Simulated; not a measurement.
# Run report: Hf16CS47 (charge −1), single-point calculation (part 2 of 2)

The same run, continued: Hf16CS47 (defect cell, 64 atoms in the cell, total charge −1); DFT PBE, scalar-relativistic, plane waves, PAW, spin-polarised; cutoff 420 eV, 1×1×1 k-mesh, Gaussian smearing of 0.05 eV, collinear spins. The structure derives from a Materials Project entry.

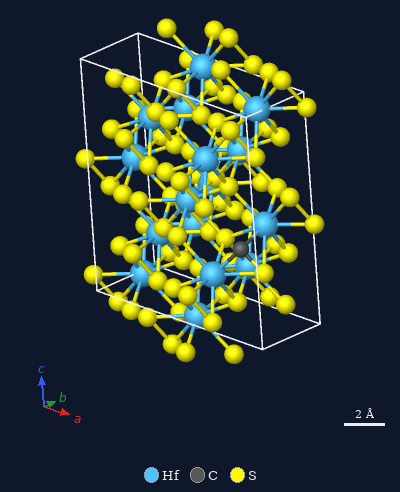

**Figure 1.** The structure as given in the input (ball-and-stick view of the cell of the calculation, seen slightly off an axis; bonded neighbours outside the cell are drawn too). An atom can appear more than once, as a periodic image.

Output, continued:
```
Internal energy: -294251.367810 eV  (E = F + TS)
E sigma→0 (E₀):  -294251.374089 eV
Entropy (-TS):   -0.012559 eV (-0.196 meV/atom)
Fermi energy:    9.767993 eV
--- Per-component energies (eV) ---
  E_band       = -3253.994732
  E_kinetic    = 11868.405487
  E_local      = -145251.220614  (includes V_loc(G=0)·N_el)
  E_nonlocal   = -18533.518002
  E_hartree    = 67259.316459
  E_xc         = -9420.480800
  E_vxc        = -8439.612068  (∫ρ·V_xc dr)
  E_paw        = -139132.716650  (= ΣΔE_a)
  E_vpaw       = 22583.317082  (= ΣTr[D̂ρ^β])
  E_aug_tail   = 0.000059  (compensation charges beyond the density's cutoff)
  E_ewald      = -61041.153748
  E_smearing   = -0.012559  (= −TS)
  E_closure    = -0.000000  (closes the sum)
  E_deformation_potential = -15.448870  (in the stress; not in F)
  Σ components = -294251.380368   (vs F -294251.380368, Δ=0.00e0)
--- Forces (eV/Å), atoms counted from 1 ---
  atom   1  Hf     0.05195671     0.05390553    -0.15379637
  atom   2  Hf    -0.05088673     0.03806224    -0.06965956
  atom   3  Hf     0.05950602    -0.04010253    -0.14658620
  atom   4  Hf    -0.04038896    -0.05931582    -0.14766424
  atom   5  Hf     0.00287761     0.00629654    -0.09437317
  atom   6  Hf    -0.04882994    -0.06185420    -0.08384156
  atom   7  Hf     0.06059802     0.07626553    -0.11669696
  atom   8  Hf     0.00018055     0.00899190    -0.06424298
  atom   9  Hf     0.01900369     0.59057475    -0.73818387
  atom  10  Hf     0.02872625    -0.01984399     0.06444166
  atom  11  Hf    -0.28276483    -0.48807658    -0.99685652
  atom  12  Hf    -0.03922552     0.01174447     0.07695865
  atom  13  Hf    -0.01479586    -0.14980036    -0.06059415
  atom  14  Hf    -0.05010582    -0.01291902     0.07547435
  atom  15  Hf     0.00920330     0.16602966    -0.02582632
  atom  16  Hf     0.02892806     0.03047354     0.06412821
  atom  17  C      0.53238834    -0.35565530     1.22625746
  atom  18  S      0.01657129     0.00071628    -0.01937825
  atom  19  S      0.00758731     0.08808203     0.01140155
  atom  20  S      0.02152948     0.00438046    -0.00240725
  atom  21  S     -0.01093032    -0.02829810    -0.00422552
  atom  22  S      0.02246913     0.01744577    -0.01771598
  atom  23  S      0.01767669    -0.19335479    -0.00037376
  atom  24  S      0.10852401     0.00712196    -0.04643450
  atom  25  S     -0.06492640    -0.01399574     0.03100155
  atom  26  S      0.02052922    -0.02094815     0.02924508
  atom  27  S     -0.04697244     0.00382722     0.03811466
  atom  28  S      0.00978525    -0.01302580     0.02418226
  atom  29  S     -0.06227375    -0.00188921     0.02931267
  atom  30  S     -0.00944753     0.02600733     0.00782438
  atom  31  S     -0.04312410    -0.01818082     0.01921412
  atom  32  S     -0.01381053     0.02003346     0.00996543
  atom  33  S     -0.10834588    -0.01105635     0.04977580
  atom  34  S      0.03475422     0.00369602     0.03740802
  atom  35  S     -0.09556054    -0.05079618     0.07533290
  atom  36  S      0.10255292     0.03734648     0.10569555
  atom  37  S     -0.02919136    -0.01512263     0.04169022
  atom  38  S      0.13176530     0.09639802     0.10006061
  atom  39  S     -0.02450346    -0.01978048     0.03971927
  atom  40  S      0.03256893     0.02199562     0.04091656
  atom  41  S      0.00974048    -0.03475951     0.02603922
  atom  42  S      0.00802338    -0.00292180    -0.00526982
  atom  43  S      0.08747818     0.05540315     0.13207613
  atom  44  S      0.02555143    -0.01070975    -0.00559869
  atom  45  S      0.00036448    -0.01179533    -0.02562468
  atom  46  S      0.01788200    -0.00860307    -0.00992494
  atom  47  S      0.02562841    -0.14504677     0.03584370
  atom  48  S     -0.02033506     0.00642843    -0.00992884
  atom  49  S      0.02273872    -0.01256384     0.02869976
  atom  50  S      0.00833476    -0.04093074     0.02607442
  atom  51  S      0.01608641     0.00227671     0.02906366
  atom  52  S      0.02612673    -0.00164245     0.04555432
  atom  53  S      0.02955427     0.00508389     0.02352624
  atom  54  S      0.04168091     0.00870784     0.02455080
  atom  55  S      0.01775897    -0.00479278     0.03597758
  atom  56  S      0.05429983     0.01492013     0.01746872
  atom  57  S     -0.51051259     0.30610570     0.18119770
  atom  58  S     -0.01568626    -0.00742904    -0.01362449
  atom  59  S      0.00795130     0.25585249     0.02887175
  atom  60  S     -0.03586750    -0.00424430     0.00382205
  atom  61  S      0.01465888     0.02935116    -0.01766415
  atom  62  S     -0.02343460    -0.00940144    -0.01291603
  atom  63  S      0.00085520    -0.11743757     0.04191306
  atom  64  S     -0.09243805    -0.00723678     0.01047350
  max |Σ_I F_I| component: 1.35e-4 eV/Å
--- Band table (eV) ---
  k-point 0 ↑: bands = ["-53.0792", "-53.0716", "-53.0694", "-53.0639", "-53.0618", "-53.0609", "-53.0593", "-53.0586", "-53.0510", "-53.0459", ... 213 levels left out ..., "1.2305", "2.8977", "3.2199", "3.2545", "3.2976", "3.4180", "3.4593", "3.5210", "3.5282", "3.5683", "3.5871", "3.6283", "3.6869", "3.6919", "3.8319", "3.9420", "3.9873", "3.9942", "4.1021", "4.1496", "4.1819", "4.2546", "4.2724", "4.3215", "4.3420", "4.3849", "4.4336", "4.5218", "4.5571",
      "4.6092", "4.6193", "4.6347", "4.6543", "4.6862", "4.7362", "4.7531", "4.7612", "4.7919", "4.8207", "4.8352", "4.8760", "4.8972", "4.9066", "4.9199", "4.9407", "5.0143", "5.0778", "5.2068", "5.2220", "5.2586", "5.3473", "5.3530", "5.3898", "5.5297", "5.5849", "5.6998", "5.7343", "5.7606", "5.7794", "5.7989", "5.8897", "5.9356", "5.9543", "5.9963", "6.0149", "6.0320", "6.0388", "6.0548", "6.0767",
      "6.1317", "6.2099", "6.2138", "6.2319", "6.2360", "6.2520", "6.2804", "6.6339", "6.6822", "6.6942", "6.7077", "6.7489", "6.7566", "6.7681", "6.7986", "6.8354", "6.8889", "6.9649", "6.9804", "7.0402", "7.0613", "7.0708", "7.0929", "7.1161", "7.2245", "7.2965", "7.3140", "7.3351", "7.3605", "7.4635", "7.4760", "7.4912", "7.5140", "7.5669", "7.6012", "7.6329", "7.6568", "7.6853", "7.6991", "7.7251",
      "7.8038", "7.8557", "7.8607", "7.8978", "7.9359", "7.9665", "7.9907", "8.0243", "8.0591", "8.0683", "8.0836", "8.1415", "8.1464", "8.2525", "8.3635", "8.4228", "8.5865", "8.6003", "9.4937", "9.6472", "9.9422", "10.1873", "10.2913", "10.3054", "10.4748", "10.5060", "10.6920", "10.7343", "11.4537", "11.4840", "11.4958", "11.5684", "11.5868", "11.6016", "11.6113", "11.6404", "11.6650", "11.6866", "11.7162", "11.7263",
      "11.7685", "11.7884", "11.8297", "11.8424", "12.0595", "12.1425", "12.1909", "12.2082", "12.2482", "12.2643", "12.2729", "12.3305", "12.3945", "12.4059", "12.4649", "12.4777", "12.5398", "12.5548", "12.5714", "12.6212", "12.6751", "12.7269", "12.7466", "12.7498", "12.7722", "12.7804", "12.8012", "12.8533", "12.8950", "12.9424", "12.9612", "12.9939", "13.0324", "13.0632", "13.0834", "13.1146", "13.1513", "13.2251", "13.2362", "13.2652",
      "13.2981", "13.3359", "13.3805", "13.4310", "13.5016", "13.5227", "13.5648", "13.6047", "13.6335", "13.6596", "13.6774"]
  k-point 0 ↓: bands = ["-53.0780", "-53.0686", "-53.0682", "-53.0625", "-53.0605", "-53.0596", "-53.0580", "-53.0555", "-53.0500", "-53.0440", ... 213 levels left out ..., "1.5311", "2.9052", "3.2248", "3.2601", "3.3047", "3.4241", "3.4654", "3.5271", "3.5318", "3.5785", "3.5918", "3.6345", "3.7013", "3.7144", "3.8385", "3.9491", "3.9961", "3.9984", "4.1086", "4.1611", "4.1847", "4.2691", "4.2789", "4.3333", "4.3472", "4.3932", "4.4410", "4.5356", "4.5646",
      "4.6188", "4.6256", "4.6412", "4.6631", "4.6945", "4.7428", "4.7591", "4.7693", "4.7989", "4.8254", "4.8407", "4.8837", "4.9035", "4.9138", "4.9249", "4.9612", "5.0459", "5.0952", "5.2268", "5.2480", "5.2646", "5.3500", "5.3701", "5.3943", "5.5338", "5.6636", "5.7323", "5.7444", "5.7752", "5.7833", "5.8589", "5.8958", "5.9497", "5.9654", "6.0058", "6.0231", "6.0395", "6.0499", "6.0654", "6.0872",
      "6.1603", "6.2151", "6.2183", "6.2367", "6.2462", "6.2575", "6.3000", "6.6728", "6.7003", "6.7039", "6.7252", "6.7547", "6.7637", "6.7734", "6.8048", "6.8414", "6.9405", "6.9710", "6.9899", "7.0475", "7.0712", "7.0756", "7.1113", "7.1240", "7.2320", "7.3001", "7.3194", "7.3398", "7.3663", "7.4699", "7.4828", "7.4952", "7.5225", "7.5742", "7.6073", "7.6405", "7.6646", "7.7022", "7.7037", "7.7346",
      "7.8069", "7.8648", "7.8669", "7.9048", "7.9430", "7.9724", "8.0004", "8.0363", "8.0663", "8.0764", "8.0930", "8.1507", "8.1534", "8.2578", "8.3662", "8.4264", "8.5927", "8.6051", "9.7229", "9.8130", "9.9961", "10.2829", "10.3143", "10.3602", "10.4868", "10.5165", "10.7034", "10.8284", "11.4649", "11.4908", "11.5170", "11.5870", "11.5977", "11.6167", "11.6243", "11.6493", "11.6747", "11.7021", "11.7346", "11.7450",
      "11.7817", "11.8030", "11.8447", "11.8529", "12.1036", "12.1649", "12.2075", "12.2254", "12.2606", "12.2764", "12.2943", "12.3399", "12.4119", "12.4151", "12.4768", "12.5057", "12.5470", "12.5675", "12.5788", "12.6337", "12.6892", "12.7396", "12.7550", "12.7596", "12.7832", "12.8028", "12.8128", "12.8665", "12.9044", "12.9569", "12.9922", "13.0067", "13.0440", "13.0719", "13.0940", "13.1245", "13.1648", "13.2397", "13.2522", "13.2730",
      "13.3113", "13.3494", "13.3907", "13.4411", "13.5193", "13.5319", "13.5772", "13.6148", "13.6451", "13.6665", "13.6879"]
--- Löwdin populations: 64 sites ---
  site symbol       q [e]    m [muB]
     0     Hf     25.3591     0.0248
     1     Hf     25.3490     0.0061
     2     Hf     25.3494     0.0124
     3     Hf     25.3490     0.0083
     4     Hf     25.3477     0.0053
     5     Hf     25.3503     0.0079
     6     Hf     25.3506     0.0126
     7     Hf     25.3492     0.0045
     8     Hf     25.3195     0.1283
     9     Hf     25.3470     0.0064
    10     Hf     25.3284     0.0661
    11     Hf     25.3459     0.0066
    12     Hf     25.3527     0.0295
    13     Hf     25.3460     0.0052
    14     Hf     25.3533     0.0244
    15     Hf     25.3474     0.0056
    16      C      4.5714     0.3128
    17      S      6.0652     0.0006
    18      S      6.0702     0.0059
    19      S      6.0753     0.0039
    20      S      6.0697     0.0001
    21      S      6.0656     0.0006
    22      S      6.0678     0.0000
    23      S      6.0555     0.0078
    24      S      6.0679     0.0035
    25      S      6.0697     0.0047
    26      S      6.0666     0.0026
    27      S      6.0711     0.0042
    28      S      6.0668     0.0012
    29      S      6.0680     0.0025
    30      S      6.0665     0.0031
    31      S      6.0685     0.0037
    32      S      6.3424    -0.0003
    33      S      6.3348    -0.0003
    34      S      6.3391     0.0003
    35      S      6.3136     0.0017
    36      S      6.3369    -0.0007
    37      S      6.3158     0.0014
    38      S      6.3373    -0.0005
    39      S      6.3342    -0.0004
    40      S      6.3306     0.0032
    41      S      6.3338    -0.0006
    42      S      6.3402    -0.0006
    43      S      6.3326    -0.0007
    44      S      6.3329    -0.0013
    45      S      6.3347    -0.0006
    46      S      6.3382     0.0047
    47      S      6.3333    -0.0007
    48      S      6.0787     0.0029
    49      S      6.0691     0.0036
    50      S      6.0784     0.0044
    51      S      6.0700     0.0060
    52      S      6.0782     0.0056
    53      S      6.0790     0.0027
    54      S      6.0777     0.0036
    55      S      6.0775     0.0015
    56      S      5.8654     0.1959
    57      S      6.0755     0.0007
    58      S      6.0839     0.0048
    59      S      6.0444     0.0047
    60      S      6.0805     0.0027
    61      S      6.0773     0.0006
    62      S      6.0860     0.0082
    63      S      6.0884     0.0095
  spilling = 0.005020 (of n_electrons = 703.000000)
--- Bader charges: 64 sites ---
  site symbol  charge [e]  shift [e]    m [muB]
     0     Hf      2.0635     0.0009     0.0163
     1     Hf      2.0709     0.0009     0.0031
     2     Hf      2.0665     0.0009     0.0079
     3     Hf      2.0696     0.0009     0.0052
     4     Hf      2.0694     0.0009     0.0029
     5     Hf      2.0683     0.0009     0.0050
     6     Hf      2.0672     0.0009     0.0085
     7     Hf      2.0697     0.0009     0.0023
     8     Hf      2.0496     0.0003     0.0969
     9     Hf      2.0693     0.0009     0.0039
    10     Hf      2.0417     0.0004     0.0455
    11     Hf      2.0695     0.0009     0.0040
    12     Hf      2.0627     0.0009     0.0187
    13     Hf      2.0691     0.0009     0.0030
    14     Hf      2.0617     0.0009     0.0150
    15     Hf      2.0689     0.0009     0.0034
    16      C     -0.9365     0.0009     0.3142
    17      S     -0.5026     0.0003     0.0010
    18      S     -0.5086     0.0003     0.0142
    19      S     -0.5214     0.0004     0.0042
    20      S     -0.5048     0.0002     0.0049
    21      S     -0.5037     0.0003     0.0009
    22      S     -0.5074     0.0002     0.0043
    23      S     -0.4921     0.0002     0.0101
    24      S     -0.5077     0.0002     0.0067
    25      S     -0.5053     0.0003     0.0049
    26      S     -0.5059     0.0002     0.0060
    27      S     -0.5048     0.0003     0.0050
    28      S     -0.5037     0.0002     0.0032
    29      S     -0.5039     0.0003     0.0029
    30      S     -0.5037     0.0002     0.0041
    31      S     -0.5047     0.0003     0.0037
    32      S     -1.1168     0.0004     0.0094
    33      S     -1.1064     0.0004     0.0007
    34      S     -1.1178     0.0004     0.0045
    35      S     -1.1020     0.0004     0.0036
    36      S     -1.1079     0.0004     0.0015
    37      S     -1.1020     0.0004     0.0049
    38      S     -1.1076     0.0004     0.0015
    39      S     -1.1066     0.0004     0.0012
    40      S     -1.1019     0.0004     0.0162
    41      S     -1.1073     0.0004     0.0010
    42      S     -1.1140     0.0004     0.0060
    43      S     -1.1048     0.0004     0.0010
    44      S     -1.1070     0.0004     0.0026
    45      S     -1.1077     0.0004     0.0011
    46      S     -1.1149     0.0004     0.0109
    47      S     -1.1067     0.0004     0.0014
    48      S     -0.5064     0.0003     0.0045
    49      S     -0.5015     0.0002     0.0065
    50      S     -0.5081     0.0003     0.0055
    51      S     -0.5055     0.0002     0.0108
    52      S     -0.5060     0.0003     0.0055
    53      S     -0.5084     0.0002     0.0047
    54      S     -0.5050     0.0003     0.0039
    55      S     -0.5062     0.0002     0.0028
    56      S     -0.2073     0.0014     0.2055
    57      S     -0.5032     0.0002     0.0015
    58      S     -0.5117     0.0002     0.0082
    59      S     -0.4735     0.0001     0.0073
    60      S     -0.5089     0.0003     0.0056
    61      S     -0.5037     0.0002     0.0014
    62      S     -0.5119     0.0002     0.0168
    63      S     -0.5220     0.0003     0.0094
  estimated error of the sums over rays = 7.4e-4 e
```

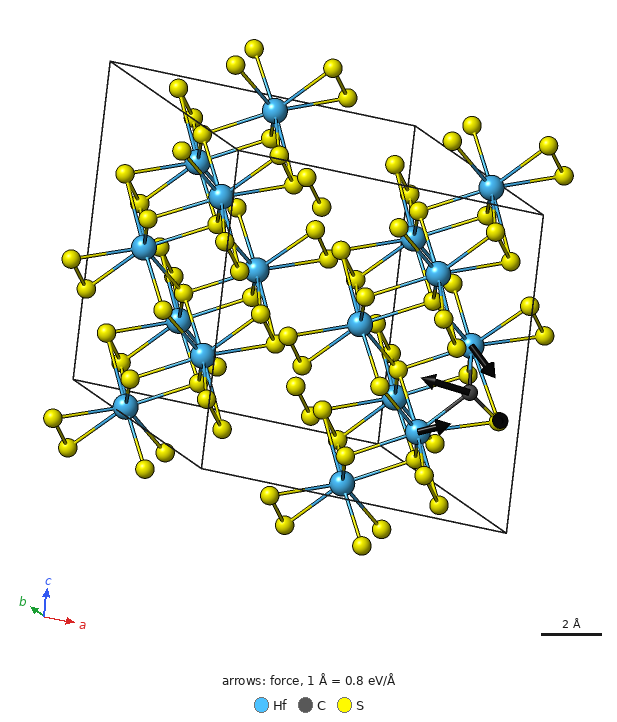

**Figure 2.** Forces on the atoms as black arrows (ball-and-stick view of the cell of the calculation, seen slightly off an axis; bonded neighbours outside the cell are drawn too); the smallest are left out. The largest act on C17 (1.38 eV/Å); Hf11 (1.15 eV/Å); Hf9 (0.95 eV/Å); S57 (0.62 eV/Å). Atoms are counted from 1 in the order of the input and aren't labelled in the picture. 

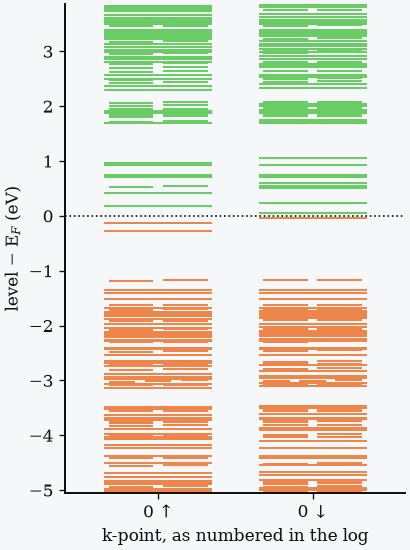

**Figure 3.** Kohn–Sham levels near the Fermi level (dotted) at the few k-points that the log prints; levels within 0.02 eV of each other stand side by side. Among these points the highest filled and lowest empty levels are 0.09 eV apart, which is the gap on the mesh.

Time and hardware: the run behind this (64 atoms in its input) took 77 s of wall time on 8 threads of Intel Xeon 6975P-C (Granite Rapids), with a peak memory of 3.2 GiB. The command was `dft run input.yaml --threads 8 --pin off --max-ram 16384MiB --backend cpu --events-out ev --progress --plain --runs-dir out`. The host was shared, and the program was a development build.
